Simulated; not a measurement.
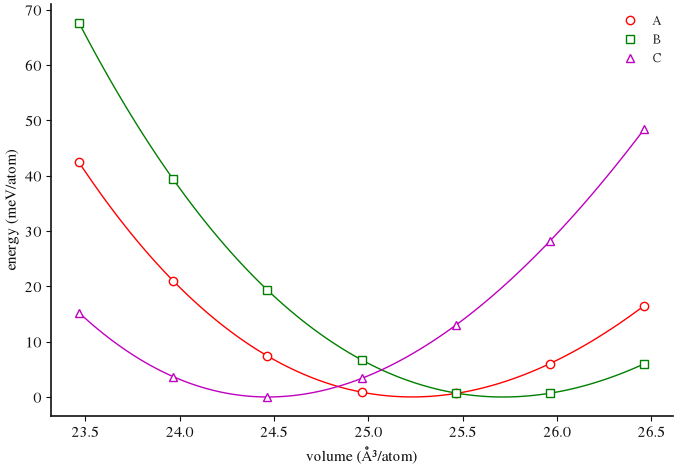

The plot gives the computed energy against volume, with one curve for each functional, for Te₂Mo (space group P6_3/mmc). The labels are replaced by letters. In alphabetical order the cases are: BLYP + D3(BJ); LDA; PBE.

How it was computed, with an electronic-structure code: plane-wave DFT, no spin polarisation; energies at scaled volumes of the given cell, shape and fractions fixed, counted from the fit's minimum, third-order Birch-Murnaghan fit. All runs: no spin polarisation.

- k mesh: 9×9×2
- occupations: Fermi–Dirac
- smearing width: 0.05 eV

Which letter stands for which functional?

A: BLYP + D3(BJ); B: PBE; C: LDA.

Note: the functional was run on potentials made for another functional (BLYP + D3(BJ)); the atomic fractions, and in a volume scan the shape, are frozen while scaling, which makes layered, chain and framework solids too stiff.

Timing: 24 timed runs behind this (inputs of 6 atoms) needed 5.4 s to 7.1 min of wall time each (median 26 s), on 2 threads of Arm Neoverse V1 or Intel Xeon at 2.5 GHz (Skylake/Cascade Lake). The hosts were shared with other jobs. The program was a development build.
